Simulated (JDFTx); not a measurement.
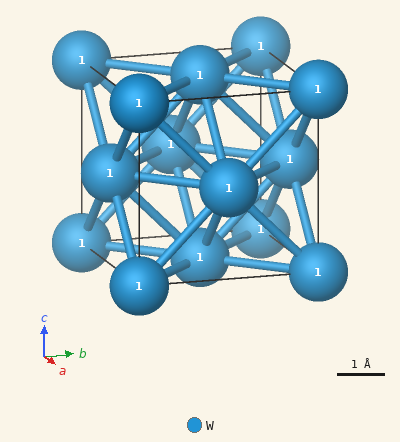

*The starting structure (ball-and-stick view of the cell 4 times as large as that of the calculation, set on its symmetry axes, seen slightly off an axis; atoms are numbered from 1 in the order of the input). An atom can appear more than once, as a periodic image.*

Near neighbours in the periodic cell (some may lie outside the picture): W has 12 W at 2.87 Å.

**Run report: W, geometry relaxation (part 1 of 2)**

System: W (1 atom in the cell).
Method: Kohn-Sham DFT of a periodic cell, TPSS, SG15-PBE-1.2, no spin polarisation (JDFTx 1.7.0 (patched build)).

The structure derives from an entry of the Crystallography Open Database.

### Output
```
*************** JDFTx 1.7.0 (patched build) ***************

Input parsed successfully to the following command list (including defaults):
[... the input with its defaults ...]

---------- Setting up symmetries ----------

Found 48 point-group symmetries of the bravais lattice
Found 48 space-group symmetries with basis
Applied RMS atom displacement 0 bohrs to make symmetries exact.

---------- Initializing the Grid ----------
R =
[            0      3.83614      3.83614  ]
[      3.83614            0      3.83614  ]
[      3.83614      3.83614            0  ]
unit cell volume = 112.905
G =
[  -0.818945   0.818945   0.818945  ]
[   0.818945  -0.818945   0.818945  ]
[   0.818945   0.818945  -0.818945  ]
Minimum fftbox size, Smin = [  32  32  32  ]
Chosen fftbox size, S = [  32  32  32  ]

---------- Exchange Correlation functional ----------
Initalized TPSS mGGA exchange.
Initalized TPSS mGGA correlation.

---------- Setting up pseudopotentials ----------
Width of ionic core gaussian charges (only for fluid interactions / plotting) set to 0

Reading pseudopotential file 'pseudo/W.upf':
  'W' pseudopotential, 'PBE' functional
  Generated using ONCVPSP code by D. R. Hamann
  28 valence electrons, 0 orbitals, 8 projectors, 602 radial grid points, with lMax = 3
  Core radius for overlap checks: 2.72 bohrs.

Initialized 1 species with 1 total atoms.

Folded 1 k-points by 4x4x4 to 64 k-points.

---------- Setting up k-points, bands, fillings ----------
Reduced to 8 k-points under symmetry.
Computing the number of bands and number of electrons
Calculating initial fillings.
nElectrons:  28.000000   nBands: 21   nStates: 8

----- Setting up reduced wavefunction bases (one per k-point) -----
average nbasis = 1368.047 , ideal nbasis = 1364.265

---------- Setting up ewald sum ----------
Optimum gaussian width for ewald sums = 1.955677 bohr.
Real space sum over 2197 unit cells with max indices [  6  6  6  ]
Reciprocal space sum over 2197 terms with max indices [  6  6  6  ]

---------- Allocating electronic variables ----------
Initializing wave functions:  (No orbitals for LCAO)  bandwidth-limited random numbers

--------- Lattice Minimization ---------

Setting the auxilliary hamiltonian equal to the subspace hamiltonian.

-------- Electronic minimization -----------
Will mix electronic and kinetic density at each iteration.
	FillingsUpdate:  mu: +2.798638519  nElectrons: 28.000000
	FillingsUpdate:  mu: -1.854875966  nElectrons: 28.000000
SCF: Cycle:  0   F: -253.560071978584915   dF: -5.821e+01   |Residual|: 2.070e+01   |deigs|: 3.653e+00
	FillingsUpdate:  mu: -0.440917454  nElectrons: 28.000000
SCF: Cycle:  1   F: -261.870551577116487   dF: -8.310e+00   |Residual|: 1.998e+01   |deigs|: 1.272e+00
	FillingsUpdate:  mu: +1.162573014  nElectrons: 28.000000
SCF: Cycle:  2   F: -271.715459527273879   dF: -9.845e+00   |Residual|: 2.262e+00   |deigs|: 1.781e+00
	FillingsUpdate:  mu: +1.297514556  nElectrons: 28.000000
SCF: Cycle:  3   F: -271.197904864643874   dF: +5.176e-01   |Residual|: 4.138e+00   |deigs|: 2.601e-01
	FillingsUpdate:  mu: +1.209271213  nElectrons: 28.000000
SCF: Cycle:  4   F: -271.780036853043498   dF: -5.821e-01   |Residual|: 3.184e-01   |deigs|: 2.208e-01
	FillingsUpdate:  mu: +1.193541405  nElectrons: 28.000000
SCF: Cycle:  5   F: -271.770777330744920   dF: +9.260e-03   |Residual|: 7.389e-01   |deigs|: 3.504e-02
	FillingsUpdate:  mu: +1.229109644  nElectrons: 28.000000
SCF: Cycle:  6   F: -271.766846020540413   dF: +3.931e-03   |Residual|: 7.716e-01   |deigs|: 7.294e-02
	FillingsUpdate:  mu: +1.217722773  nElectrons: 28.000000
SCF: Cycle:  7   F: -271.780308413238686   dF: -1.346e-02   |Residual|: 2.743e-01   |deigs|: 2.472e-02
	FillingsUpdate:  mu: +1.209790042  nElectrons: 28.000000
SCF: Cycle:  8   F: -271.782347928288459   dF: -2.040e-03   |Residual|: 3.116e-02   |deigs|: 1.576e-02
	FillingsUpdate:  mu: +1.210197699  nElectrons: 28.000000
SCF: Cycle:  9   F: -271.782362833790387   dF: -1.491e-05   |Residual|: 1.700e-02   |deigs|: 8.912e-04
	FillingsUpdate:  mu: +1.210440589  nElectrons: 28.000000
SCF: Cycle: 10   F: -271.782368269611197   dF: -5.436e-06   |Residual|: 1.027e-03   |deigs|: 5.648e-04
	FillingsUpdate:  mu: +1.210468841  nElectrons: 28.000000
SCF: Cycle: 11   F: -271.782368401860822   dF: -1.322e-07   |Residual|: 3.024e-04   |deigs|: 5.148e-05
	FillingsUpdate:  mu: +1.210483971  nElectrons: 28.000000
SCF: Cycle: 12   F: -271.782368409583171   dF: -7.722e-09   |Residual|: 8.477e-04   |deigs|: 2.520e-05
	FillingsUpdate:  mu: +1.210479880  nElectrons: 28.000000
SCF: Cycle: 13   F: -271.782368414488474   dF: -4.905e-09   |Residual|: 6.901e-04   |deigs|: 1.024e-05
	FillingsUpdate:  mu: +1.210477690  nElectrons: 28.000000
SCF: Cycle: 14   F: -271.782368416982592   dF: -2.494e-09   |Residual|: 4.543e-04   |deigs|: 7.654e-06
	FillingsUpdate:  mu: +1.210471937  nElectrons: 28.000000
SCF: Cycle: 15   F: -271.782368419269119   dF: -2.287e-09   |Residual|: 1.744e-04   |deigs|: 1.605e-05
	FillingsUpdate:  mu: +1.210471768  nElectrons: 28.000000
SCF: Cycle: 16   F: -271.782368419315901   dF: -4.678e-11   |Residual|: 1.541e-04   |deigs|: 2.500e-06
	FillingsUpdate:  mu: +1.210472331  nElectrons: 28.000000
SCF: Cycle: 17   F: -271.782368419436466   dF: -1.206e-10   |Residual|: 5.415e-05   |deigs|: 2.642e-06
SCF: Converged (|Delta E|<1.000000e-09 for 2 iters).

Setting wave functions to eigenvectors of Hamiltonian
# Lattice vectors:
R =
[            0      3.83614      3.83614  ]
[      3.83614            0      3.83614  ]
[      3.83614      3.83614            0  ]
unit cell volume = 112.905

# Strain tensor in Cartesian coordinates:
[            0            0            0  ]
[            0            0            0  ]
[            0            0            0  ]

# Stress tensor in Cartesian coordinates [Eh/a0^3]:
[  0.000313544            0            0  ]
[            0  0.000313544            0  ]
[            0            0  0.000313544  ]

# Ionic positions in lattice coordinates:
ion W   0.000000000000000   0.000000000000000   0.000000000000000 1

# Forces in Cartesian coordinates:
force W   0.000000000000000   0.000000000000000  -0.000000000000000 1

# Energy components:
   Eewald =     -234.2542299757049307
       EH =       49.4940756547500627
     Eloc =     -119.0997325568476128
      Enl =      -48.0700149194668001
      Exc =      -21.0658491861485082
       KE =      101.2141183396893780
-------------------------------------
     Etot =     -271.7816326437284715
       TS =        0.0007357757079711
-------------------------------------
        F =     -271.7823684194364660

LatticeMinimize: Iter:   0  F: -271.782368419436466  |grad|_K:  1.269e-02

-------- Electronic minimization -----------
Will mix electronic and kinetic density at each iteration.
	FillingsUpdate:  mu: +1.210472331  nElectrons: 28.000000
	FillingsUpdate:  mu: +1.219873691  nElectrons: 28.000000
SCF: Cycle:  0   F: -271.781706550609044   dF: -3.514e-04   |Residual|: 2.132e-01   |deigs|: 6.431e-05
	FillingsUpdate:  mu: +1.216892782  nElectrons: 28.000000
SCF: Cycle:  1   F: -271.782479634171523   dF: -7.731e-04   |Residual|: 6.247e-02   |deigs|: 6.773e-03
	FillingsUpdate:  mu: +1.216157781  nElectrons: 28.000000
SCF: Cycle:  2   F: -271.782516887197971   dF: -3.725e-05   |Residual|: 5.616e-03   |deigs|: 1.842e-03
	FillingsUpdate:  mu: +1.216509302  nElectrons: 28.000000
SCF: Cycle:  3   F: -271.782518323654926   dF: -1.436e-06   |Residual|: 3.396e-03   |deigs|: 6.687e-04
	FillingsUpdate:  mu: +1.216395929  nElectrons: 28.000000
SCF: Cycle:  4   F: -271.782518719002042   dF: -3.953e-07   |Residual|: 7.754e-04   |deigs|: 2.222e-04
	FillingsUpdate:  mu: +1.216390841  nElectrons: 28.000000
SCF: Cycle:  5   F: -271.782518727632691   dF: -8.631e-09   |Residual|: 1.700e-04   |deigs|: 5.659e-06
	FillingsUpdate:  mu: +1.216388512  nElectrons: 28.000000
SCF: Cycle:  6   F: -271.782518729196795   dF: -1.564e-09   |Residual|: 5.912e-05   |deigs|: 2.027e-06
	FillingsUpdate:  mu: +1.216389184  nElectrons: 28.000000
SCF: Cycle:  7   F: -271.782518729521883   dF: -3.251e-10   |Residual|: 2.111e-05   |deigs|: 6.027e-07
	FillingsUpdate:  mu: +1.216388633  nElectrons: 28.000000
SCF: Cycle:  8   F: -271.782518729645972   dF: -1.241e-10   |Residual|: 2.217e-05   |deigs|: 1.500e-06
SCF: Converged (|Delta E|<1.000000e-09 for 2 iters).

Setting wave functions to eigenvectors of Hamiltonian
# Lattice vectors:
R =
[            0      3.83033      3.83033  ]
[      3.83033            0      3.83033  ]
[      3.83033      3.83033            0  ]
unit cell volume = 112.393

# Strain tensor in Cartesian coordinates:
[  -0.00151543            0            0  ]
[            0  -0.00151543            0  ]
[            0            0  -0.00151543  ]

# Stress tensor in Cartesian coordinates [Eh/a0^3]:
[  0.000272966            0            0  ]
[            0  0.000272966            0  ]
[            0            0  0.000272966  ]

# Ionic positions in lattice coordinates:
ion W   0.000000000000000   0.000000000000000   0.000000000000000 1

# Forces in Cartesian coordinates:
force W   0.000000000000000  -0.000000000000000   0.000000000000000 1

# Energy components:
   Eewald =     -234.6097652127346294
       EH =       49.3120021507182926
     Eloc =     -118.5669610452061420
      Enl =      -48.0672526904196360
      Exc =      -21.0692239030738548
       KE =      101.2194182538275271
-------------------------------------
     Etot =     -271.7817824468884851
       TS =        0.0007362827574933
-------------------------------------
        F =     -271.7825187296459717

LatticeMinimize: Iter:   1  F: -271.782518729645972  |grad|_K:  1.099e-02  alpha:  1.000e+00  linmin: -1.000e+00

-------- Electronic minimization -----------
Will mix electronic and kinetic density at each iteration.
	FillingsUpdate:  mu: +1.216388633  nElectrons: 28.000000
	FillingsUpdate:  mu: +1.274735764  nElectrons: 28.000000
SCF: Cycle:  0   F: -271.752106655032208   dF: -1.511e-02   |Residual|: 1.340e+00   |deigs|: 2.336e-03
	FillingsUpdate:  mu: +1.257220951  nElectrons: 28.000000
SCF: Cycle:  1   F: -271.781361043129039   dF: -2.925e-02   |Residual|: 4.016e-01   |deigs|: 4.117e-02
	FillingsUpdate:  mu: +1.252532511  nElectrons: 28.000000
SCF: Cycle:  2   F: -271.782894346723936   dF: -1.533e-03   |Residual|: 3.259e-02   |deigs|: 1.185e-02
	FillingsUpdate:  mu: +1.254665419  nElectrons: 28.000000
SCF: Cycle:  3   F: -271.782940123798198   dF: -4.578e-05   |Residual|: 2.941e-02   |deigs|: 4.253e-03
	FillingsUpdate:  mu: +1.253949241  nElectrons: 28.000000
SCF: Cycle:  4   F: -271.782957995115112   dF: -1.787e-05   |Residual|: 1.049e-02   |deigs|: 1.520e-03
	FillingsUpdate:  mu: +1.254006979  nElectrons: 28.000000
SCF: Cycle:  5   F: -271.782958548542069   dF: -5.534e-07   |Residual|: 2.244e-03   |deigs|: 2.673e-04
	FillingsUpdate:  mu: +1.253949744  nElectrons: 28.000000
SCF: Cycle:  6   F: -271.782958694734361   dF: -1.462e-07   |Residual|: 4.115e-04   |deigs|: 1.217e-04
	FillingsUpdate:  mu: +1.253950623  nElectrons: 28.000000
SCF: Cycle:  7   F: -271.782958700403697   dF: -5.669e-09   |Residual|: 3.453e-04   |deigs|: 1.022e-05
	FillingsUpdate:  mu: +1.253951218  nElectrons: 28.000000
SCF: Cycle:  8   F: -271.782958701799828   dF: -1.396e-09   |Residual|: 4.775e-05   |deigs|: 6.193e-06
	FillingsUpdate:  mu: +1.253951463  nElectrons: 28.000000
SCF: Cycle:  9   F: -271.782958701907717   dF: -1.079e-10   |Residual|: 1.079e-05   |deigs|: 7.009e-07
	FillingsUpdate:  mu: +1.253951713  nElectrons: 28.000000
SCF: Cycle: 10   F: -271.782958701931648   dF: -2.393e-11   |Residual|: 9.197e-06   |deigs|: 5.911e-07
SCF: Converged (|Delta E|<1.000000e-09 for 2 iters).

Setting wave functions to eigenvectors of Hamiltonian
# Lattice vectors:
R =
[            0      3.79416      3.79416  ]
[      3.79416            0      3.79416  ]
[      3.79416      3.79416            0  ]
unit cell volume = 109.239

# Strain tensor in Cartesian coordinates:
[    -0.010945            0            0  ]
[            0    -0.010945            0  ]
[            0            0    -0.010945  ]

# Stress tensor in Cartesian coordinates [Eh/a0^3]:
[ -8.70713e-07            0            0  ]
[            0 -8.70713e-07            0  ]
[            0            0 -8.70713e-07  ]

# Ionic positions in lattice coordinates:
ion W   0.000000000000000   0.000000000000000   0.000000000000000 1

# Forces in Cartesian coordinates:
force W  -0.000000000000000  -0.000000000000000   0.000000000000000 1

# Energy components:
   Eewald =     -236.8465186321365081
       EH =       48.1756319113199467
     Eloc =     -115.2249492885823798
      Enl =      -48.0493483754596653
      Exc =      -21.0908772500177335
       KE =      101.2538420710226603
-------------------------------------
     Etot =     -271.7822195638536869
       TS =        0.0007391380779770
-------------------------------------
        F =     -271.7829587019316477

LatticeMinimize: Iter:   2  F: -271.782958701931648  |grad|_K:  3.409e-05  alpha:  1.000e+00  linmin:  1.000e+00

-------- Electronic minimization -----------
Will mix electronic and kinetic density at each iteration.
	FillingsUpdate:  mu: +1.253951713  nElectrons: 28.000000
	FillingsUpdate:  mu: +1.253782618  nElectrons: 28.000000
SCF: Cycle:  0   F: -271.782958442272104   dF: -1.040e-07   |Residual|: 3.690e-03   |deigs|: 1.800e-08
	FillingsUpdate:  mu: +1.253834750  nElectrons: 28.000000
SCF: Cycle:  1   F: -271.782958680718252   dF: -2.384e-07   |Residual|: 1.338e-03   |deigs|: 1.189e-04
	FillingsUpdate:  mu: +1.253851148  nElectrons: 28.000000
SCF: Cycle:  2   F: -271.782958702304143   dF: -2.159e-08   |Residual|: 1.826e-04   |deigs|: 4.229e-05
	FillingsUpdate:  mu: +1.253846780  nElectrons: 28.000000
SCF: Cycle:  3   F: -271.782958704776775   dF: -2.473e-09   |Residual|: 9.390e-05   |deigs|: 9.593e-06
	FillingsUpdate:  mu: +1.253842242  nElectrons: 28.000000
SCF: Cycle:  4   F: -271.782958705197984   dF: -4.212e-10   |Residual|: 7.911e-05   |deigs|: 1.035e-05
	FillingsUpdate:  mu: +1.253843561  nElectrons: 28.000000
SCF: Cycle:  5   F: -271.782958705309511   dF: -1.115e-10   |Residual|: 6.234e-06   |deigs|: 3.037e-06
SCF: Converged (|Delta E|<1.000000e-09 for 2 iters).

Setting wave functions to eigenvectors of Hamiltonian
# Lattice vectors:
R =
[            0      3.79426      3.79426  ]
[      3.79426            0      3.79426  ]
[      3.79426      3.79426            0  ]
unit cell volume = 109.247

# Strain tensor in Cartesian coordinates:
[   -0.0109184            0            0  ]
[            0   -0.0109184            0  ]
[            0            0   -0.0109184  ]

# Stress tensor in Cartesian coordinates [Eh/a0^3]:
[  -4.2721e-08            0            0  ]
[            0  -4.2721e-08            0  ]
[            0            0  -4.2721e-08  ]

# Ionic positions in lattice coordinates:
ion W   0.000000000000000   0.000000000000000   0.000000000000000 1

# Forces in Cartesian coordinates:
force W   0.000000000000000  -0.000000000000000  -0.000000000000000 1
```

Command: `jdftx -c 1 -i W.in -o W.out`.
